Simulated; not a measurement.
## What a change does: single-point calculation on Hf₃N₂

System: Hf₃N₂ (R-3m, 5 atoms in the cell).
Method of run A: DFT r2SCAN, scalar-relativistic, plane waves, PAW, no spin polarisation.

The structure derives from a Materials Project entry. Text and figures count atoms from 1; the logs count them from 0 in places.

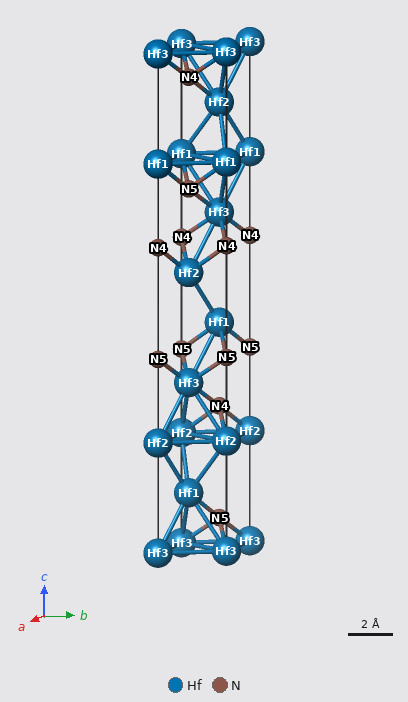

**Figure 1.** The input geometry (ball-and-stick view of the cell 3 times as large as that of the calculation, set on its symmetry axes, seen slightly off an axis; atoms are numbered from 1 in the order of the input). Near neighbours in the crystal (not all of them lie inside the picture): Hf has 12 Hf at 3.12 to 3.21 Å and 3 N at 2.29 Å; Hf has 12 Hf at 3.20 to 3.21 Å and 6 N at 2.24 Å; N has 6 Hf at 2.24 to 2.29 Å.

**Input file, run A**
```yaml
crystal:
  lattice:
    - [-1.5994260774, 2.7702872291, 0.0]
    - [-3.1988521548, 0.0, 0.0]
    - [-1.5994260774, 0.9234290764, 7.7548432223]
  atoms:
    - { symbol: Hf, position: [0.22058134, 0.22058134, 0.33825598] }
    - { symbol: Hf, position: [0.77941866, 0.77941866, 0.66174402] }
    - { symbol: Hf, position: [0.0, 0.0, 0.0] }
    - { symbol: "N", position: [0.38808447, 0.38808447, 0.83574659] }
    - { symbol: "N", position: [0.61191553, 0.61191553, 0.16425341] }
basis:
  ecutwfc: 500
  fft_grid_basis: typed
kpoints:
  mp_grid: { grid: [9, 9, 10] }
hamiltonian:
  xc: r2scan
scf:
  occupations: { method: gaussian, width: 0.05 }
output:
  forces: true
  stress: true
  eigenvalues: true
  bader: true
  write_density: true
  volumetric_format: npy
  elf: true
```

Launched with:
```bash
dft run input.yaml --threads 2 --pin off --max-ram 4096MiB --backend cpu --events-out ev --progress --plain --runs-dir out
```

Hardware: 2 threads of Intel Xeon (Granite Rapids), 16 GiB of memory available, shared host.

**Output, shortened to warnings, some set-up lines, iterations and results (run A)**
```
Warning: crystal.symmetry: narrowed to the stabiliser of the k-point mesh — unitary ops 12 → 4; excluded 8 operations that carry a point of the 9×9×10 mesh (shift [0, 0, 0]) off the mesh (the run samples exactly the mesh kpoints.mp_grid names, as under crystal.symmetry.detect: false, and its converged state has the mesh's symmetry, not the crystal's; ε∞, the Born charges and the force constants …
Basis set: ecut = 500 eV, 1733 PW (Γ), exchange–correlation on 96×96×240 points (64 copies of the dense FFT grid, shifted against one another)
Symmetry: 4 space group operations
k-points: 230 of 810
Initial density: superposition of atomic densities (neutral atoms: chi_scale 0, normalization atom), corrected by the library's trained network
[...]
SCF iter   1: F=—  HF=-47976.786482 eV  |F-HF|=—  |Δ(HF+E_count)|=         —  Δρ=1.46e-2  dr2=5.38e-1  dr2_τ=2.81e-1  ethr=1.77e-3  ⟨swp⟩=4.7  Hψ=35916  notcnv=0  defer=131
SCF iter   2: F=—  HF=-47976.867116 eV  |F-HF|=—  |Δ(HF+E_count)|=   8.06e-2  Δρ=9.37e-3  dr2=2.64e-1  dr2_τ=3.79e-3  ethr=6.12e-4  ⟨swp⟩=2.0  Hψ=21539  notcnv=0  defer=820
SCF iter   3: F=—  HF=-47976.853919 eV  |F-HF|=—  |Δ(HF+E_count)|=   1.32e-2  Δρ=5.72e-3  dr2=1.21e-1  dr2_τ=1.43e-3  ethr=3.00e-4  ⟨swp⟩=2.8  Hψ=18650  notcnv=0  defer=820
SCF iter   4: F=—  HF=-47976.844587 eV  |F-HF|=—  |Δ(HF+E_count)|=   9.33e-3  Δρ=1.97e-3  dr2=8.26e-3  dr2_τ=1.74e-4  ethr=1.37e-4  ⟨swp⟩=2.0  Hψ=14426  notcnv=0  defer=820
SCF iter   5: F=—  HF=-47976.843825 eV  |F-HF|=—  |Δ(HF+E_count)|=   7.63e-4  Δρ=8.16e-4  dr2=9.88e-4  dr2_τ=4.88e-5  ethr=9.38e-6  ⟨swp⟩=2.0  Hψ=17734  notcnv=0  defer=820
SCF iter   6: F=—  HF=-47976.844076 eV  |F-HF|=—  |Δ(HF+E_count)|=   2.51e-4  Δρ=6.42e-4  dr2=3.92e-4  dr2_τ=4.57e-5  ethr=1.12e-6  ⟨swp⟩=2.0  Hψ=21686  notcnv=0  defer=820
SCF iter   7: F=—  HF=-47976.843643 eV  |F-HF|=—  |Δ(HF+E_count)|=   4.32e-4  Δρ=2.36e-4  dr2=4.53e-5  dr2_τ=4.65e-6  ethr=4.45e-7  ⟨swp⟩=2.0  Hψ=21470  notcnv=0  defer=820
SCF iter   8: F=—  HF=-47976.843650 eV  |F-HF|=—  |Δ(HF+E_count)|=   6.69e-6  Δρ=1.19e-4  dr2=1.51e-5  dr2_τ=1.38e-6  ethr=5.14e-8  ⟨swp⟩=2.0  Hψ=22234  notcnv=0  defer=820
SCF iter   9: F=—  HF=-47976.843648 eV  |F-HF|=—  |Δ(HF+E_count)|=   1.63e-6  Δρ=2.96e-5  dr2=7.71e-7  dr2_τ=1.40e-7  ethr=1.72e-8  ⟨swp⟩=2.0  Hψ=18779  notcnv=0  defer=820
SCF iter  10: F=—  HF=-47976.843649 eV  |F-HF|=—  |Δ(HF+E_count)|=   1.63e-7  Δρ=1.05e-5  dr2=1.11e-7  dr2_τ=1.86e-9  ethr=8.76e-10  ⟨swp⟩=2.0  Hψ=21490  notcnv=0  defer=820
SCF iter  11: F=-47976.843649 eV  HF=-47976.843649 eV  |F-HF|=3.43e-9  |Δ(HF+E_count)|=   3.59e-9  Δρ=2.64e-6  dr2=6.94e-9  dr2_τ=3.63e-10  ethr=1.14e-10  ⟨swp⟩=9.9  Hψ=51778 …
SCF 1 converged in 11 iterations: F = -47976.843649 eV  dr2 = 6.94e-9
SCF converged after 11 iterations
Free energy (F): -47976.843649 eV
Harris-Foulkes:  -47976.843649 eV  (|F-HF|=3.43e-9)
Internal energy: -47976.841832 eV  (E = F + TS)
E sigma→0 (E₀):  -47976.842741 eV
Entropy (-TS):   -0.001816 eV (-0.363 meV/atom)
Fermi energy:    22.033553 eV
--- Per-component energies (eV) ---
  E_band       = 323.169009
  E_kinetic    = 1538.526938
  E_local      = -14656.069243  (includes V_loc(G=0)·N_el)
  E_nonlocal   = -3654.867105
  E_hartree    = 6936.177279
  E_xc         = -972.967667
  E_vxc        = -1053.339415  (∫ρ·V_xc dr)
  E_paw        = -21114.418175  (= ΣΔE_a)
  E_vpaw       = 4223.889071  (= ΣTr[D̂ρ^β])
  E_aug_tail   = 0.000032  (compensation charges beyond the density's cutoff)
  E_vtau       = 52.670009  (kinetic-family band-sum trace: ∫τ·v_τ [+ j·A + Jᵃ·Aᵃ] dr)
  E_ewald      = -16054.129329
  E_core_change = 0.905436  (= ΣΔE_core)
  E_smearing   = -0.001816  (= −TS)
  E_closure    = -0.000000  (closes the sum)
  Σ components = -47976.843649   (vs F -47976.843649, Δ=0.00e0)
--- Forces (eV/Å), atoms counted from 1 ---
  atom   1  Hf     0.00372291    -0.00214942     0.11108200
  atom   2  Hf    -0.00372291     0.00214942    -0.11108200
  atom   3  Hf     0.00000000     0.00000000    -0.00000000
  atom   4  N      0.00255927    -0.00147759     0.02181223
  atom   5  N     -0.00255927     0.00147759    -0.02181223
  max |Σ_I F_I| component: 6.94e-18 eV/Å
--- Stress (GPa, compression-positive) ---
        2.317418       0.000142      -0.001897
        0.000142       2.317582       0.001095
       -0.001897       0.001095       1.590009
  P = ⅓ Tr σ = 2.0750 GPa (20.750 kbar)
--- Bader charges: 5 sites ---
  site symbol  charge [e]  shift [e] shared [e]
     0     Hf      1.1004     0.0008     0.9033
     1     Hf      1.1004     0.0008     0.9033
     2     Hf      2.1148     0.0029     2.1123
     3      N     -1.9583     0.0022    -1.9595
     4      N     -1.9583     0.0022    -1.9595
  maxima off the nuclei: 2, with 0.3989 electrons
  on the straight line to a nucleus their density falls by 5.3e-3 of itself; PAW files or a low cutoff
  can make one that falls by little (a run on other files and one at a higher cutoff tell): if they did, read the shared
  charge, to which what the maxima have on the atom's side is counted
  estimated error of the sums over rays = 7.6e-4 e
```

Run B used a changed input.

**The two runs side by side**

| quantity | run A | run B |
| --- | --- | --- |
| outcome | converged | converged |
| free energy per atom (eV) | −9595.3687 | −9595.3581 |
| energy per atom, smearing taken to zero (eV) | −9595.3685 | −9595.3579 |
| gap on the mesh (eV) | 0.00 | 0.00 |
| pressure (GPa) | 2.08 | 2.88 |
| largest force (eV/Å) | 0.111 | 1.133 |
| SCF iterations | 11 | 11 |
| irreducible k-points | 230 | 406 |
| plane waves at Γ | 1733 | 1733 |
| wall time (shared host) | 48 s | 95 s |

Which change of the input explains these differences?

The change (lines with − go, lines with + come):
```diff
-    - { symbol: Hf, position: [0.22058134, 0.22058134, 0.33825598] }
+    - { symbol: Hf, position: [0.2308456472, 0.1941921786, 0.3309773131] }
-  elf: true
```

With the same functional and potentials, run B lies 10.6 meV per atom higher. The pressure goes from 2.08 to 2.88 GPa. The largest force goes from 0.111 to 1.133 eV/Å. The number of SCF iterations is the same. The irreducible k-points go from 230 to 406. On the same kind of shared host run B took about 2 times as long.

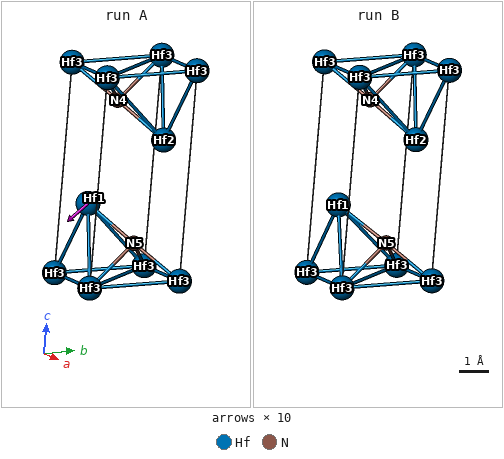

**Figure 2.** The two input geometries at one scale (ball-and-stick view of the cell of the calculation, seen slightly off an axis). The pink arrows on the first give the shifts of the atoms relative to the cell, magnified 10 times. Hf1 moves most: 0.10 Å. N stays in place. The cell stays as it was. Among the contacts that change: Hf1–N5 2.287 → 2.190 Å, Hf1–Hf2 3.115 → 3.208 Å, Hf1–Hf3 3.208 → 3.129 Å.

**Output, shortened to warnings, some set-up lines, iterations and results (run B)**
```
Basis set: ecut = 500 eV, 1733 PW (Γ), exchange–correlation on 96×96×240 points (64 copies of the dense FFT grid, shifted against one another)
Symmetry: 1 space group operations
k-points: 406 of 810 (time reversal used)
Initial density: superposition of atomic densities (neutral atoms: chi_scale 0, normalization atom), corrected by the library's trained network
[...]
SCF iter   1: F=—  HF=-47976.723167 eV  |F-HF|=—  |Δ(HF+E_count)|=         —  Δρ=1.44e-2  dr2=4.92e-1  dr2_τ=2.85e-1  ethr=1.77e-3  ⟨swp⟩=4.6  Hψ=63522  notcnv=0  defer=244
SCF iter   2: F=—  HF=-47976.810314 eV  |F-HF|=—  |Δ(HF+E_count)|=   8.71e-2  Δρ=9.25e-3  dr2=2.41e-1  dr2_τ=3.67e-3  ethr=5.59e-4  ⟨swp⟩=2.0  Hψ=39121  notcnv=0  defer=1477
SCF iter   3: F=—  HF=-47976.798765 eV  |F-HF|=—  |Δ(HF+E_count)|=   1.15e-2  Δρ=5.63e-3  dr2=1.09e-1  dr2_τ=1.41e-3  ethr=2.74e-4  ⟨swp⟩=2.9  Hψ=33993  notcnv=0  defer=1477
SCF iter   4: F=—  HF=-47976.791325 eV  |F-HF|=—  |Δ(HF+E_count)|=   7.44e-3  Δρ=1.88e-3  dr2=6.89e-3  dr2_τ=1.60e-4  ethr=1.23e-4  ⟨swp⟩=2.0  Hψ=25414  notcnv=0  defer=1477
SCF iter   5: F=—  HF=-47976.790646 eV  |F-HF|=—  |Δ(HF+E_count)|=   6.79e-4  Δρ=7.89e-4  dr2=9.43e-4  dr2_τ=4.33e-5  ethr=7.83e-6  ⟨swp⟩=2.0  Hψ=31374  notcnv=0  defer=1477
SCF iter   6: F=—  HF=-47976.790613 eV  |F-HF|=—  |Δ(HF+E_count)|=   3.37e-5  Δρ=4.93e-4  dr2=2.31e-4  dr2_τ=2.86e-5  ethr=1.07e-6  ⟨swp⟩=2.0  Hψ=34020  notcnv=0  defer=1477
SCF iter   7: F=—  HF=-47976.790540 eV  |F-HF|=—  |Δ(HF+E_count)|=   7.28e-5  Δρ=1.93e-4  dr2=3.16e-5  dr2_τ=3.61e-6  ethr=2.62e-7  ⟨swp⟩=2.0  Hψ=37756  notcnv=0  defer=1477
SCF iter   8: F=—  HF=-47976.790548 eV  |F-HF|=—  |Δ(HF+E_count)|=   7.95e-6  Δρ=8.40e-5  dr2=7.56e-6  dr2_τ=4.96e-7  ethr=3.59e-8  ⟨swp⟩=2.0  Hψ=34526  notcnv=0  defer=1477
SCF iter   9: F=—  HF=-47976.790547 eV  |F-HF|=—  |Δ(HF+E_count)|=   4.24e-7  Δρ=3.32e-5  dr2=1.02e-6  dr2_τ=1.30e-7  ethr=8.59e-9  ⟨swp⟩=2.0  Hψ=33045  notcnv=0  defer=1477
SCF iter  10: F=—  HF=-47976.790547 eV  |F-HF|=—  |Δ(HF+E_count)|=   2.20e-7  Δρ=1.33e-5  dr2=1.74e-7  dr2_τ=2.91e-9  ethr=1.16e-9  ⟨swp⟩=2.0  Hψ=33959  notcnv=0  defer=1477
SCF iter  11: F=-47976.790547 eV  HF=-47976.790547 eV  |F-HF|=9.99e-8  |Δ(HF+E_count)|=   4.15e-8  Δρ=5.57e-6  dr2=3.60e-8  dr2_τ=3.38e-9  ethr=1.14e-10  ⟨swp⟩=10.5  Hψ=95185 …
SCF 1 converged in 11 iterations: F = -47976.790547 eV  dr2 = 3.60e-8
SCF converged after 11 iterations
Free energy (F): -47976.790547 eV
Harris-Foulkes:  -47976.790547 eV  (|F-HF|=9.99e-8)
Internal energy: -47976.788325 eV  (E = F + TS)
E sigma→0 (E₀):  -47976.789436 eV
Entropy (-TS):   -0.002222 eV (-0.444 meV/atom)
Fermi energy:    22.018196 eV
--- Per-component energies (eV) ---
  E_band       = 322.121356
  E_kinetic    = 1539.315926
  E_local      = -14727.448852  (includes V_loc(G=0)·N_el)
  E_nonlocal   = -3654.796739
  E_hartree    = 6971.048559
  E_xc         = -973.069854
  E_vxc        = -1053.537453  (∫ρ·V_xc dr)
  E_paw        = -21114.511989  (= ΣΔE_a)
  E_vpaw       = 4223.791783  (= ΣTr[D̂ρ^β])
  E_aug_tail   = 0.000033  (compensation charges beyond the density's cutoff)
  E_vtau       = 52.697948  (kinetic-family band-sum trace: ∫τ·v_τ [+ j·A + Jᵃ·Aᵃ] dr)
  E_ewald      = -16018.230846
  E_core_change = 0.905436  (= ΣΔE_core)
  E_smearing   = -0.002222  (= −TS)
  E_closure    = 0.000000  (closes the sum)
  Σ components = -47976.790547   (vs F -47976.790547, Δ=0.00e0)
--- Forces (eV/Å), atoms counted from 1 ---
  atom   1  Hf    -0.55602624    -0.16609996     0.97303922
  atom   2  Hf     0.04054674     0.00626944    -0.26781910
  atom   3  Hf     0.00503425    -0.00310550    -0.26829571
  atom   4  N      0.07599750     0.01790261    -0.13337389
  atom   5  N      0.43445097     0.14503434    -0.30368657
  max |Σ_I F_I| component: 1.36e-4 eV/Å
--- Stress (GPa, compression-positive) ---
        3.136571      -0.443859      -0.819861
       -0.443859       3.268419      -0.348960
       -0.819861      -0.348960       2.222367
  P = ⅓ Tr σ = 2.8758 GPa (28.758 kbar)
--- Bader charges: 5 sites ---
  site symbol  charge [e]  shift [e]
     0     Hf      0.9442     0.0012
     1     Hf      0.8934     0.0008
     2     Hf      2.0902     0.0030
     3      N     -1.9608     0.0023
     4      N     -1.9671     0.0026
  estimated error of the sums over rays = 7.5e-4 e
```

For both runs: Spin–orbit coupling is left out, which matters for Hf. For run A: Warnings: the k-point mesh lowers the symmetry that the run can use.
